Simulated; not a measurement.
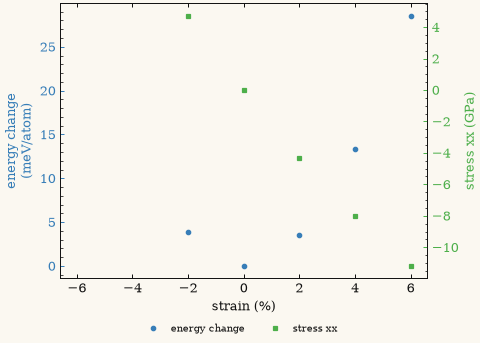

The plot gives the computed energy change and stress xx against strain for BaTiO₃, space group Amm2 (No. 38).

Cell as given: a = 3.995 Å, b = 5.685 Å, c = 5.696 Å, α = 90.00°, β = 90.00°, γ = 90.00°; 10 atoms.

Calculation: energy, stress and cell of a relaxed crystal along a series of strains, atoms and what the cell freedom names relaxed within the symmetry; stress is positive in compression; plane waves with PAW datasets, Γ-centred k mesh; energies extrapolated to zero smearing. Level: r2SCAN+U, no spin polarisation. Hubbard U_eff: Ti d 4 eV.

| setting | value |
| --- | --- |
| wave cutoff | 500 eV |
| k mesh | 6×4×4 |
| occupations | Gaussian |
| smearing width | 0.02 eV |
| strain kind | uniaxial along a |
| cell freedom | lengths b and c free, angles held |

The points at strain −6 % and −4 % are left out of the plot. What values does the calculation give there?

```
strain (%)  energy change (meV/atom)  stress xx (GPa)
        -6                     34.63            12.76
        -4                     15.56             9.28
```

Wall time of the runs with 10 atoms in the input: r2SCAN+U single point, 29 s; r2SCAN+U cell relaxation (6 runs), 2.5 to 3.1 min each. They ran on one thread of Intel Xeon 6975P-C (Granite Rapids). This isn't a like-for-like benchmark. The hosts were shared with other jobs. The program was a development build.
